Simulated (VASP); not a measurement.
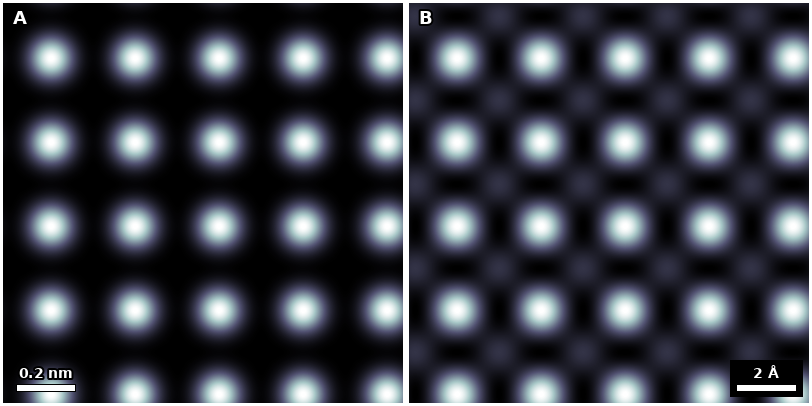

Two simulated images of the same area of Li2Se (Fm-3m, No. 225) along [001], with a probe of 1.27 Å. One is incoherent Z contrast (Z^1.7 per atom), the other the projected potential of neutral atoms blurred by the probe (iDPC-like, thin sample). Brightness is counted from the darkest point of the image. Model: the end point of a relaxation with VASP 6.6.1, VASP Kohn-Sham DFT of a periodic cell, PBE with D3, VASP PAW PBE potentials, recommended.

Question: Which panel is which, and how can one tell?

Answer: A is the Z-contrast image and B the potential image. The columns of 2 Li per repeat reach about 1 % of the brightest peak (1 Se) in A but about 23 % in B, mainly since the potential grows much more slowly with atomic number. The Li columns show clearly in B alone.

Time and hardware: the PBE+D3 cell relaxation behind this (3 atoms in its input) took 19 s on one MPI rank of Intel Xeon 6975P-C (Granite Rapids). Launch command: `mpirun -np 1 vasp_std > vasp.out`. The host was shared with other jobs, which can slow a run.
